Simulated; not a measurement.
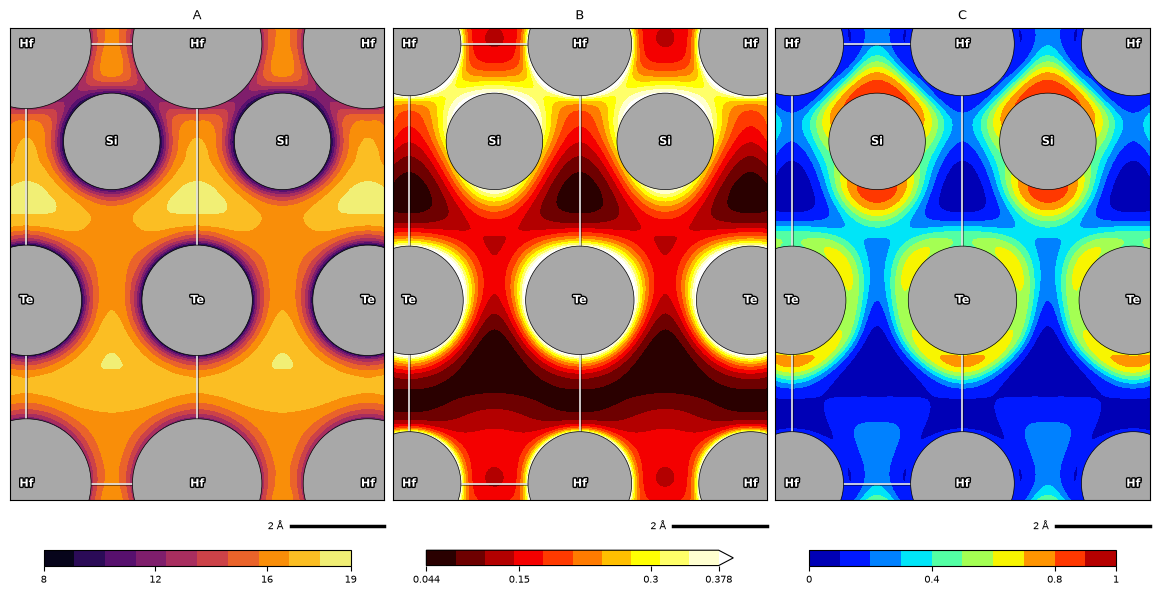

HfSiTe: 3 fields on the (010) plane of the conventional cell, with unlabelled colour scales. Grey discs cover the atomic cores.

Space group P4/nmm.

The calculation used DFT PBE+D3(BJ), scalar-relativistic, plane waves, PAW.

Question: The panels show electron localisation function, electrostatic potential energy of an electron and valence pseudo-density in some order. Assign them.

Answer: Panel A: electrostatic potential energy of an electron (low next to the atoms, rising into the space between them). Panel B: valence pseudo-density. Panel C: electron localisation function. From the grid: Hf–Si (2.77 Å): ρ is about 0.32 e/Å³ halfway; the ELF peaks at about 0.80 in the valence shell of Si, 0.9 Å from its nucleus, and is about 0.45 at the midpoint.

Timing: a run of the PBE+D3(BJ) cell relaxation behind this (6 atoms in its input) took 3.2 min of wall time on one thread of Intel Xeon Platinum 8488C (Sapphire Rapids). The host was shared, so the time is rough. The program was a development build.
